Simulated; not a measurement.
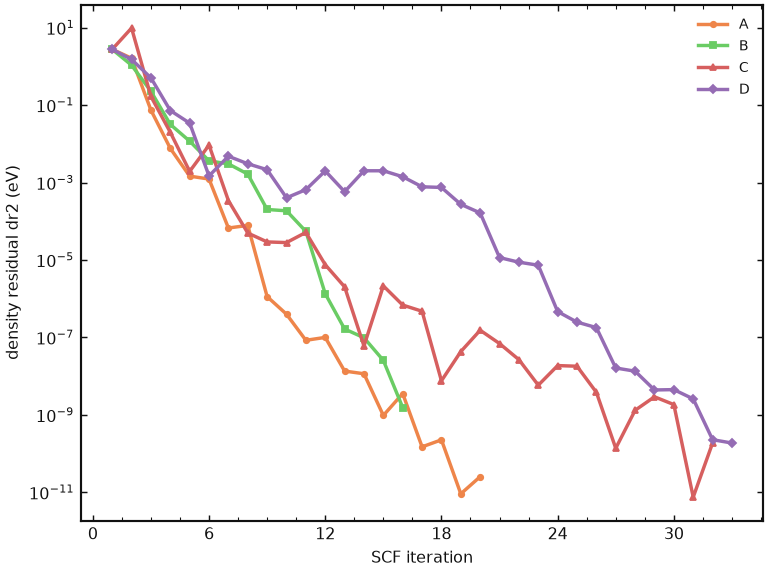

Convergence of one system under several settings.
System: IrO₂ (P4_2/mnm, 6 atoms in the cell).
Method: DFT, PBE+U, PAW, plane waves, scalar-relativistic; cutoff 420 eV, 5×5×7 k-mesh, Gaussian smearing of 0.05 eV, collinear spins, U = 3.6 eV on Ir d.

A: Anderson, beta 1.0, backtracking line search
B: default SCF settings
C: Broyden, beta 0.9, history 2, no preconditioner
D: Broyden, beta 0.1, history 8, no preconditioner

Q: How did each run end?

A: Run B converged in 16 iterations. Run A converged in 20 iterations. Run C converged in 32 iterations. Run D converged in 33 iterations.

Q: Which setting needs the fewest iterations here?

A: Run B (default SCF settings), with 16 against 20 for the next.

The converged runs agree in energy within 1 meV per atom.

Time and hardware: 4 timed runs behind this (inputs of 6 atoms) took 5.2 to 11 s of wall time each, on 2 threads of Arm Neoverse V2. The hosts were shared, so the times are rough. The program was a development build.
